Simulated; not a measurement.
**Run report: Zn$_{17}$InO$_{18}$ (charge +1), single-point calculation (part 2 of 2)**

Continued. System: Zn$_{17}$InO$_{18}$ (defect cell, 36 atoms in the cell, total charge +1). Method: DFT, PBE, plane waves, PAW, spin-polarised; cutoff 420 eV, 2×2×2 k-mesh, Gaussian smearing of 0.02 eV, collinear spins. The structure derives from a Materials Project entry. Some settings of this run were made unusual or wrong on purpose.

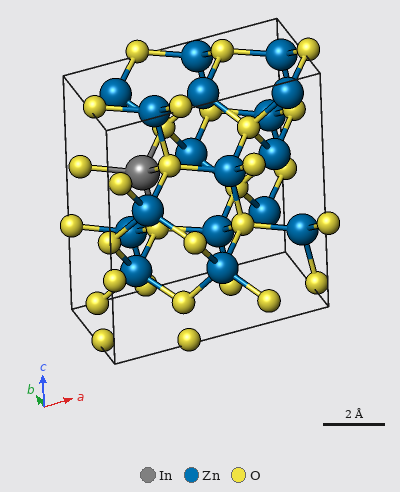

**Figure 1.** The structure as given in the input (ball-and-stick view of the cell of the calculation, seen slightly off an axis).

## Output, continued
```
--- Per-component energies (eV) ---
  E_band       = 472.969553
  E_kinetic    = 5598.040264
  E_local      = -35732.943942  (includes V_loc(G=0)·N_el)
  E_nonlocal   = 11763.966601
  E_hartree    = 14652.387792
  E_xc         = -3844.721998
  E_vxc        = -2639.110616  (∫ρ·V_xc dr)
  E_paw        = -38150.926113  (= ΣΔE_a)
  E_vpaw       = -7821.795425  (= ΣTr[D̂ρ^β])
  E_aug_tail   = 0.037829  (compensation charges beyond the density's cutoff)
  E_ewald      = -26535.850778
  E_smearing   = -0.000000  (= −TS)
  E_closure    = -0.000000  (closes the sum)
  E_deformation_potential = 13.978876  (in the stress; not in F)
  Σ components = -72250.010345   (vs F -72250.010345, Δ=0.00e0)
--- Forces (eV/Å), atoms counted from 1 ---
  atom   1  In    -0.00000000     0.00000000    -0.01516696
  atom   2  Zn    -0.00100867     0.00018224    -0.00094657
  atom   3  Zn     0.00066215     0.00078241    -0.00094657
  atom   4  Zn    -0.00066215     0.00078241    -0.00094657
  atom   5  Zn     0.00100867     0.00018224    -0.00094657
  atom   6  Zn    -0.00034651    -0.00096465    -0.00094657
  atom   7  Zn    -0.00000000     0.00000000    -0.00667640
  atom   8  Zn     0.00000000     0.00000000     0.00897545
  atom   9  Zn     0.00034651    -0.00096465    -0.00094657
  atom  10  Zn    -0.00424458     0.00245061    -0.01166825
  atom  11  Zn    -0.00064835    -0.00037433    -0.00452115
  atom  12  Zn     0.00424458     0.00245061    -0.01166825
  atom  13  Zn    -0.00000000     0.00074865    -0.00452115
  atom  14  Zn    -0.00000000    -0.00314829     0.00437882
  atom  15  Zn    -0.00000000    -0.00490122    -0.01166825
  atom  16  Zn    -0.00272650     0.00157415     0.00437882
  atom  17  Zn     0.00064835    -0.00037433    -0.00452115
  atom  18  Zn     0.00272650     0.00157415     0.00437882
  atom  19  O      0.00000000     0.00000000     0.01357992
  atom  20  O      0.00134512     0.00241145     0.00353029
  atom  21  O      0.00141582    -0.00237063     0.00353029
  atom  22  O     -0.00141582    -0.00237063     0.00353029
  atom  23  O     -0.00134512     0.00241145     0.00353029
  atom  24  O      0.00276093    -0.00004082     0.00353029
  atom  25  O      0.00000000     0.00000000     0.01621065
  atom  26  O     -0.00000000     0.00000000    -0.00839799
  atom  27  O     -0.00276093    -0.00004082     0.00353029
  atom  28  O     -0.00614373     0.00354708     0.00537348
  atom  29  O     -0.00059258    -0.00034213    -0.00450771
  atom  30  O      0.00614373     0.00354708     0.00537348
  atom  31  O     -0.00000000     0.00068425    -0.00450771
  atom  32  O     -0.00000000    -0.00155496     0.00293744
  atom  33  O     -0.00000000    -0.00709417     0.00537348
  atom  34  O     -0.00134664     0.00077748     0.00293744
  atom  35  O      0.00059258    -0.00034213    -0.00450771
  atom  36  O      0.00134664     0.00077748     0.00293744
  max |Σ_I F_I| component: 4.85e-6 eV/Å
--- Band table (eV) ---
  k-point 0 ↑: bands = ["-10.8692", "-10.6876", "-10.6876", "-10.6404", "-10.4341", "-10.2943", "-10.2943", "-10.2331", "-10.1871", "-10.1540", "-10.1540", "-10.0731", "-10.0731", "-10.0231", "-9.9902", "-9.9718", "-9.9718", "-9.9370", "-6.1328", "-6.1328", "-5.9489", "-5.9489", "-5.9417", "0.8329", "1.1633", "1.1850", "1.1850", "1.2148", "1.2148", "1.2662", "1.2822", "1.2822", "1.3880", "1.4777", "1.5136", "1.5136", "1.5636", "1.5636", "1.5637", "1.5774",
      "1.5774", "1.6391", "1.6565", "1.6565", "1.6656", "1.7051", "1.7466", "1.7466", "1.7740", "1.7740", "1.7986", "1.8328", "1.8328", "1.8517", "1.8607", "1.8607", "1.8953", "1.8953", "1.9058", "1.9437", "1.9437", "1.9478", "2.0049", "2.0049", "2.0514", "2.0514", "2.0683", "2.1164", "2.1871", "2.1871", "2.1891", "2.2634", "2.2634", "2.2663", "2.4036", "2.4036", "2.4861", "2.5611", "2.5611", "2.6110",
      "2.6110", "2.6578", "2.6578", "2.6635", "2.6679", "2.6963", "2.6963", "2.7145", "2.7145", "2.7214", "2.7268", "2.7530", "2.7530", "2.7689", "2.7911", "2.7911", "2.8049", "2.8049", "2.8360", "2.8587", "2.8587", "2.8915", "2.8915", "2.8975", "2.9396", "2.9572", "2.9635", "2.9635", "3.2177", "3.2712", "3.2712", "3.4070", "3.4365", "3.4365", "3.4727", "3.6127", "3.6928", "3.6928", "3.8401", "3.8401",
      "3.8517", "3.9299", "3.9299", "3.9401", "4.0996", "4.1084", "4.1084", "4.7042", "4.7042", "4.7323", "4.9894", "4.9894", "5.1028", "5.1657", "5.1657", "5.2546", "5.3184", "5.3184", "5.4674", "5.4812", "5.4812", "5.5351", "5.6656", "5.6656", "5.7119", "5.8144", "5.8990", "5.8990", "5.9469", "5.9757", "5.9757", "6.0276", "6.2122", "6.2381", "6.2381", "6.3290", "6.3290", "6.4285", "6.4285", "6.4428",
      "6.8993", "6.8993", "8.7432", "10.5858", "11.1875", "11.1875", "11.5050", "11.7896", "11.7896", "11.7996", "12.4211", "12.6403", "12.6403", "13.8928", "14.0873", "14.0873", "14.3890", "14.5589", "14.5589", "14.6925", "14.7252", "14.7252", "14.7553", "14.9727", "14.9727", "15.1615", "15.1615", "15.3584", "15.6007", "15.6007", "15.6674", "15.7208", "15.7208", "15.7370", "15.9119", "15.9119", "15.9394", "16.5081", "16.5215", "16.5215",
      "16.6739", "17.6609"]
  k-point 1 ↑: bands = ["-10.8350", "-10.7198", "-10.6908", "-10.6335", "-10.4491", "-10.3362", "-10.2963", "-10.2407", "-10.1643", "-10.1354", "-10.1281", "-10.0632", "-10.0605", "-10.0293", "-10.0238", "-9.9784", "-9.9586", "-9.9323", "-6.1328", "-6.1328", "-5.9487", "-5.9478", "-5.9418", "0.8782", "1.2312", "1.2538", "1.2582", "1.2774", "1.3004", "1.3024", "1.3409", "1.3574", "1.3619", "1.3740", "1.4115", "1.4197", "1.4474", "1.5023", "1.5907", "1.5939",
      "1.6128", "1.6160", "1.6463", "1.6562", "1.6671", "1.6939", "1.7079", "1.7114", "1.7455", "1.7552", "1.7691", "1.7826", "1.7864", "1.7935", "1.8349", "1.8443", "1.8709", "1.8820", "1.9027", "1.9218", "1.9505", "1.9724", "1.9769", "2.0035", "2.0093", "2.0429", "2.0643", "2.0708", "2.1007", "2.1131", "2.1958", "2.2157", "2.2206", "2.2573", "2.4258", "2.4298", "2.5467", "2.5796", "2.6015", "2.6083",
      "2.6210", "2.6432", "2.6621", "2.6815", "2.6932", "2.6932", "2.7165", "2.7191", "2.7312", "2.7410", "2.7542", "2.7700", "2.7750", "2.7827", "2.8003", "2.8212", "2.8290", "2.8427", "2.8529", "2.8592", "2.8670", "2.8835", "2.9072", "2.9105", "2.9310", "2.9610", "3.0095", "3.0429", "3.0961", "3.1714", "3.2225", "3.2822", "3.4084", "3.4427", "3.4656", "3.6061", "3.6153", "3.6939", "3.7677", "3.8147",
      "3.8304", "4.1513", "4.1952", "4.3418", "4.4640", "4.5757", "4.5942", "4.6340", "4.7778", "4.8107", "4.8134", "4.8586", "4.8609", "4.9722", "5.0337", "5.1423", "5.2496", "5.2766", "5.3941", "5.4094", "5.4738", "5.5645", "5.6594", "5.7369", "5.7714", "5.8294", "5.8566", "5.8725", "5.8868", "5.9283", "5.9621", "5.9624", "6.0403", "6.1784", "6.2369", "6.2459", "6.2486", "6.3038", "6.3752", "6.4986",
      "6.7373", "6.8134", "9.1273", "10.3694", "10.8656", "11.0479", "11.5170", "12.2089", "12.4988", "12.6775", "12.7872", "12.9709", "12.9909", "13.2183", "13.2768", "13.4134", "13.5283", "13.5296", "14.4631", "14.5652", "14.6510", "14.8102", "14.9247", "14.9978", "15.1509", "15.4037", "15.4345", "15.4753", "15.4922", "15.5115", "15.5445", "15.6399", "15.6555", "16.2601", "16.3530", "16.4494", "16.8307", "16.9644", "17.1526", "17.2934",
      "17.3787", "17.4256"]
  k-point 0 ↓: bands = ["-10.8692", "-10.6876", "-10.6876", "-10.6404", "-10.4341", "-10.2943", "-10.2943", "-10.2331", "-10.1871", "-10.1540", "-10.1540", "-10.0731", "-10.0731", "-10.0231", "-9.9902", "-9.9718", "-9.9718", "-9.9370", "-6.1328", "-6.1328", "-5.9489", "-5.9489", "-5.9417", "0.8329", "1.1633", "1.1850", "1.1850", "1.2148", "1.2148", "1.2662", "1.2822", "1.2822", "1.3880", "1.4777", "1.5136", "1.5136", "1.5635", "1.5635", "1.5637", "1.5774",
      "1.5774", "1.6391", "1.6565", "1.6565", "1.6656", "1.7051", "1.7466", "1.7466", "1.7740", "1.7740", "1.7986", "1.8328", "1.8328", "1.8517", "1.8607", "1.8607", "1.8953", "1.8953", "1.9058", "1.9437", "1.9437", "1.9478", "2.0049", "2.0049", "2.0514", "2.0514", "2.0683", "2.1164", "2.1871", "2.1871", "2.1891", "2.2634", "2.2634", "2.2662", "2.4036", "2.4036", "2.4861", "2.5611", "2.5611", "2.6110",
      "2.6110", "2.6578", "2.6578", "2.6635", "2.6679", "2.6963", "2.6963", "2.7145", "2.7145", "2.7214", "2.7268", "2.7530", "2.7530", "2.7689", "2.7911", "2.7911", "2.8049", "2.8049", "2.8360", "2.8587", "2.8587", "2.8915", "2.8915", "2.8975", "2.9396", "2.9572", "2.9635", "2.9635", "3.2177", "3.2712", "3.2712", "3.4070", "3.4365", "3.4365", "3.4727", "3.6127", "3.6928", "3.6928", "3.8401", "3.8401",
      "3.8517", "3.9299", "3.9299", "3.9401", "4.0996", "4.1084", "4.1084", "4.7042", "4.7042", "4.7323", "4.9894", "4.9894", "5.1028", "5.1657", "5.1657", "5.2546", "5.3184", "5.3184", "5.4674", "5.4812", "5.4812", "5.5351", "5.6656", "5.6656", "5.7119", "5.8144", "5.8990", "5.8990", "5.9469", "5.9757", "5.9757", "6.0275", "6.2122", "6.2381", "6.2381", "6.3290", "6.3290", "6.4285", "6.4285", "6.4428",
      "6.8993", "6.8993", "8.7432", "10.5858", "11.1875", "11.1875", "11.5050", "11.7896", "11.7896", "11.7996", "12.4211", "12.6403", "12.6403", "13.8928", "14.0873", "14.0873", "14.3890", "14.5589", "14.5589", "14.6925", "14.7252", "14.7252", "14.7553", "14.9727", "14.9727", "15.1616", "15.1616", "15.3585", "15.6007", "15.6007", "15.6674", "15.7208", "15.7208", "15.7370", "15.9119", "15.9119", "15.9394", "16.5081", "16.5215", "16.5215",
      "16.6739", "17.6609"]
  k-point 1 ↓: bands = ["-10.8350", "-10.7198", "-10.6908", "-10.6335", "-10.4491", "-10.3362", "-10.2963", "-10.2407", "-10.1643", "-10.1354", "-10.1281", "-10.0632", "-10.0605", "-10.0293", "-10.0238", "-9.9784", "-9.9586", "-9.9323", "-6.1328", "-6.1328", "-5.9487", "-5.9478", "-5.9418", "0.8782", "1.2312", "1.2538", "1.2582", "1.2774", "1.3004", "1.3024", "1.3409", "1.3574", "1.3619", "1.3740", "1.4115", "1.4197", "1.4474", "1.5023", "1.5907", "1.5939",
      "1.6128", "1.6160", "1.6463", "1.6562", "1.6671", "1.6939", "1.7079", "1.7114", "1.7455", "1.7552", "1.7691", "1.7826", "1.7864", "1.7935", "1.8349", "1.8443", "1.8709", "1.8820", "1.9027", "1.9218", "1.9505", "1.9724", "1.9769", "2.0035", "2.0093", "2.0429", "2.0643", "2.0708", "2.1007", "2.1131", "2.1958", "2.2157", "2.2206", "2.2573", "2.4258", "2.4298", "2.5467", "2.5796", "2.6015", "2.6083",
      "2.6210", "2.6432", "2.6621", "2.6815", "2.6932", "2.6932", "2.7165", "2.7191", "2.7312", "2.7410", "2.7542", "2.7700", "2.7750", "2.7827", "2.8003", "2.8212", "2.8290", "2.8427", "2.8529", "2.8592", "2.8670", "2.8835", "2.9072", "2.9105", "2.9310", "2.9610", "3.0095", "3.0429", "3.0961", "3.1714", "3.2225", "3.2822", "3.4084", "3.4427", "3.4656", "3.6061", "3.6153", "3.6939", "3.7677", "3.8147",
      "3.8304", "4.1513", "4.1952", "4.3418", "4.4640", "4.5757", "4.5942", "4.6339", "4.7778", "4.8107", "4.8134", "4.8586", "4.8609", "4.9722", "5.0337", "5.1423", "5.2496", "5.2766", "5.3941", "5.4094", "5.4738", "5.5645", "5.6594", "5.7369", "5.7714", "5.8294", "5.8566", "5.8725", "5.8868", "5.9283", "5.9620", "5.9624", "6.0403", "6.1784", "6.2369", "6.2459", "6.2486", "6.3038", "6.3752", "6.4986",
      "6.7373", "6.8134", "9.1273", "10.3694", "10.8656", "11.0479", "11.5170", "12.2089", "12.4988", "12.6775", "12.7872", "12.9709", "12.9909", "13.2183", "13.2769", "13.4134", "13.5284", "13.5296", "14.4631", "14.5652", "14.6510", "14.8102", "14.9247", "14.9978", "15.1509", "15.4037", "15.4345", "15.4753", "15.4922", "15.5115", "15.5445", "15.6399", "15.6555", "16.2601", "16.3530", "16.4494", "16.8307", "16.9644", "17.1526", "17.2934",
      "17.3787", "17.4256"]
```

## What the run reported

```tsv
quantity	value
outcome	converged
electrons treated	324
free energy	−72250.0103 eV
Fermi energy	7.821 eV
gap on the k-point mesh	1.84 eV
net moment of the cell	0.00 μB
integrated absolute moment	0.00 μB
largest force (length of the vector)	0.016 eV/Å
wall time	18 s (CPU time 2.3 min)
peak memory	2 GiB
```

A setting was made wrong on purpose: an impossible spin (`magnetization`). The run converged; whether the setting changed the result can't be told without a sound run beside it. Warnings of the run: some starting moments were not kept.

Hardware used: 8 threads of Arm Neoverse V1. The host was shared with other jobs. The program was a development build.
